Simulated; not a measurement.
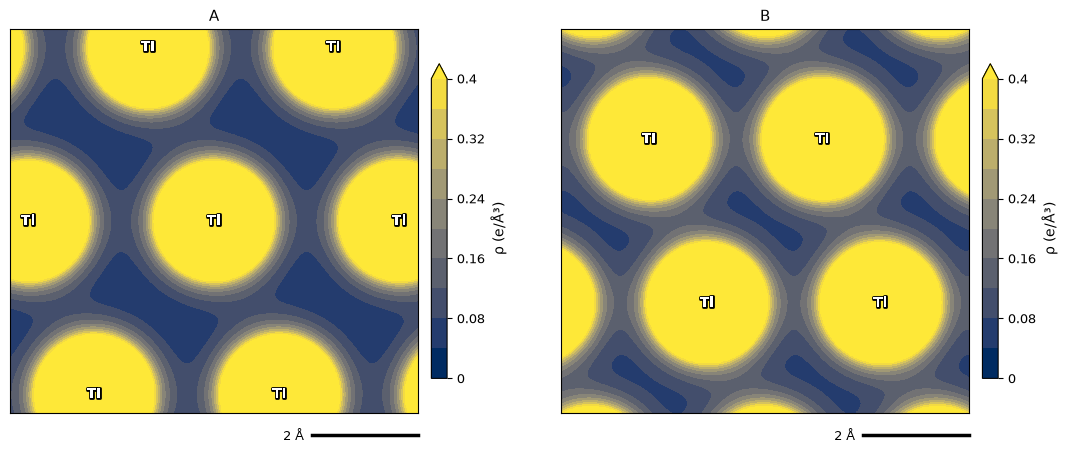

Tl. The valence pseudo-density of two cells that differ in size and shape, on the (001) plane of each (indices in the axes of the calculation cell), at one length scale and on one colour scale; one has 27.1 and the other 33.1 Å³ an atom.

Computed without spin polarisation.

These are results of DFT r2SCAN, scalar-relativistic, plane waves, PAW, not measurements.

The larger cell:

```cif
data_structure
_symmetry_space_group_name_H-M 'P 1'
_symmetry_Int_Tables_number 1
_cell_length_a 3.5022
_cell_length_b 3.5022
_cell_length_c 3.5022
_cell_angle_alpha 108.827
_cell_angle_beta 108.827
_cell_angle_gamma 110.768
_cell_volume 33.06
loop_
_atom_site_label
_atom_site_type_symbol
_atom_site_fract_x
_atom_site_fract_y
_atom_site_fract_z
_atom_site_occupancy
Tl1 Tl 0.00000 0.00000 0.00000 1
```

The smaller cell: a = 3.278 Å, b = 3.278 Å, c = 3.278 Å, α = 109.47°, β = 109.47°, γ = 109.47°.

Q: Which panel shows the smaller cell, and what does the compression change?

A: Panel B is the smaller cell, by 18 % in volume. From the larger cell to the smaller, the shortest Tl–Tl contact goes from 3.50 to 3.28 Å, and the density at its midpoint from 0.1 to 0.15 e/Å³; the pressure goes from −2.4 to 4.3 GPa.

Of two timed runs behind this (r2SCAN single point), the shorter took 9.1 s of wall time and the longer 32 s, on one thread of Arm Neoverse V1. Launch command: `dft run input.yaml --threads 1 --pin off --max-ram 2560MiB --backend cpu --events-out ev --progress --plain --runs-dir out`. The hosts were shared, and the program was a development build.
